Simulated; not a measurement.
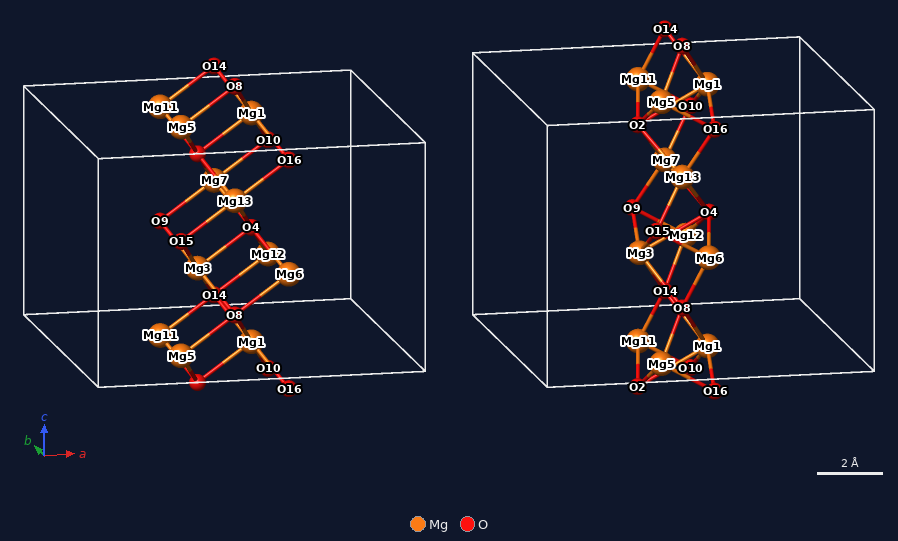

Two geometries of a wire of composition MgO, drawn at one scale. One is the start of a relaxation, the other its converged end. The picture is a ball-and-stick view of the cell of the calculation, with the vacuum cut short, seen slightly off an axis.

Level of theory: DFT PBEsol, scalar-relativistic, plane waves, PAW. Settings: plane-wave cutoff 420 eV; k-point mesh 1 × 1 × 5; occupations gaussian; smearing width 0.05 eV; no spin polarisation; cell relaxed at fixed a, b, alpha, beta, gamma; force threshold 0.02 eV/Å; at most 45 steps.

### Which of the two is the end point?

The right one is the relaxed one. Case: wire along [1 1 1], 16 atoms a period. The energy falls by 9.903 eV per cell of the calculation in 15 accepted moves (17 points after the start). Largest force component: 2.1 eV/Å at the start, 0.0049 eV/Å at the end. The SCF was repeated twice at an unchanged geometry on a basis and grid sized afresh for the cell, which shifted the energy by 0.269 eV per cell of the calculation at most. The largest moves relative to the centre of the atoms, 1.01 Å, are those of Mg5, Mg6, Mg11 and Mg12. Largest moves by element: Mg 1.01 Å, O 0.85 Å. Along the periodic axis the drawn cell goes c 7.299 → 8.357 Å (+14.5 %). Among the contacts that change: Mg5–O16 3.650 → 1.927 Å, Mg1–Mg11 2.980 → 2.476 Å, Mg7–Mg13 2.980 → 2.516 Å, Mg1–O2 2.107 → 2.519 Å. New near contacts form, among them: Mg5–O16 (3.65 → 1.93 Å), Mg6–O15 (3.65 → 1.93 Å), O10–Mg11 (3.65 → 1.93 Å), O9–Mg12 (3.65 → 1.93 Å). Among the angles between lasting bonds that change: Mg5–O2–Mg7 180.0° → 135.6°, O8–Mg3–O9 180.0° → 142.1°, Mg1–O8–Mg6 90.0° → 121.8°.

Cost: the PBEsol cell relaxation behind this (16 atoms in its input) took 2.1 min (wall time) on 4 threads of Arm Neoverse V2, with a peak memory of 1.8 GiB. The command was `dft run input.yaml --threads 4 --pin off --max-ram 11264MiB --backend cpu --events-out ev --progress --plain --runs-dir out`. The host was shared with other jobs. The program was a development build.
